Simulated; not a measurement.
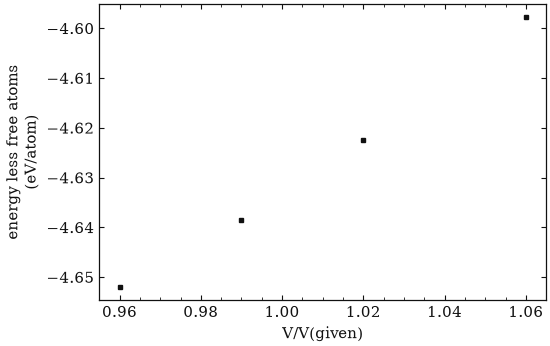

The figure shows the energy less free atoms against V/V(given) for NaHF₂, space group R-3m (No. 166).

Structure:
```cif
data_structure
_symmetry_space_group_name_H-M 'P 1'
_symmetry_Int_Tables_number 1
_cell_length_a 5.0500
_cell_length_b 5.0500
_cell_length_c 5.0500
_cell_angle_alpha 40.029
_cell_angle_beta 40.029
_cell_angle_gamma 40.029
_cell_volume 48.01
loop_
_atom_site_label
_atom_site_type_symbol
_atom_site_fract_x
_atom_site_fract_y
_atom_site_fract_z
_atom_site_occupancy
Na1 Na 0.00000 0.00000 0.00000 1
H1 H 0.50000 0.50000 0.50000 1
F1 F 0.41000 0.41000 0.41000 1
F2 F 0.59000 0.59000 0.59000 1
```

Computed with an electronic-structure code: periodic Kohn-Sham DFT of a crystal at fixed atoms, scaled to the stated factor times the given cell; pressure positive in compression, energy less spherical unpolarised free atoms. Level: LDA.

```
           setting              value
            method  all-electron LAPW
        relativity             scalar
            k mesh           10×10×10
       occupations        Fermi–Dirac
    smearing width            0.02 eV
basis error target       1 (meV/atom)
           nucleus           Gaussian
```

V(given) is 12.00 Å³/atom.

From this curve and the settings, what does the calculation give for the pressure at the same points?

The pressure falls from −5.369 GPa at V/V(given) 0.96 to −8.749 GPa at 1.06.

```csv
V/V(given),pressure (GPa)
0.96,-5.369
0.99,-6.612
1.02,-7.644
1.06,-8.749
```

Note: the volumes run don't bracket the minimum of the energy, so any equilibrium value is extrapolated; the atomic fractions, and in a volume scan the shape, are frozen while scaling, which makes layered, chain and framework solids too stiff.

Time and hardware: 4 timed runs behind this (inputs of 4 atoms) needed 58 to 60 s of wall time each, on one thread of Arm Neoverse V2. Launch command: `dft run input.yaml --threads 1 --pin off --max-ram 4096MiB --backend cpu --events-out ev --progress --plain --runs-dir out`. The hosts were shared, and the program was a development build.
